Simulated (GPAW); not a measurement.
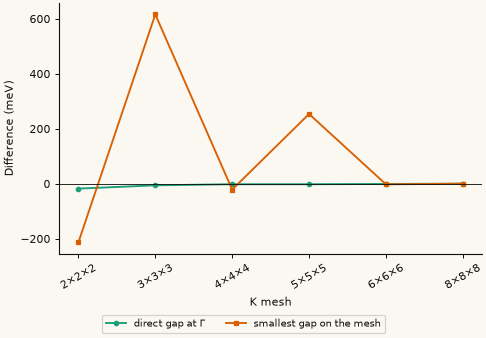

Gaps of AlP, space group P1 (No. 1), 2 atoms in the cell, atoms moved at random, drawn with an rms of 0.05 Å (a = 3.85 Å, b = 3.85 Å, c = 3.85 Å, α = 60.00°, β = 60.00°, γ = 60.00°) as the k mesh is raised, all else fixed. The plot shows differences from the last run. Method: r2SCAN, GPAW PAW data sets (gpaw-data 1.2.1), no spin polarisation, no spin-orbit coupling, 600 eV cutoff, Fermi-Dirac smearing of 0.05 eV (GPAW 26.7.0).

How well are these gaps converged with the k mesh?

The direct gap at Γ starts −18 meV from the last run and stays within 10 meV of it from 3×3×3 on. The smallest gap on the mesh also hangs on how near the points fall to the band edges: over the last three meshes it lies between 1.727 and 1.983 eV, so it isn't settled to 10 meV.

```csv
k mesh,direct gap at Γ (eV),smallest gap on the mesh (eV)
2×2×2,3.854,1.516
3×3×3,3.866,2.345
4×4×4,3.870,1.708
5×5×5,3.870,1.983
6×6×6,3.871,1.727
8×8×8,3.872,1.729
```

The PAW data sets were made with another functional. LDA, GGA and most meta-GGA functionals understate gaps.

Timing: 6 timed runs behind this took 5.9 s to 2 min of wall time each (median 24 s), on one thread of Intel Xeon 6975P-C (Granite Rapids). The hosts were shared, so the times are rough.
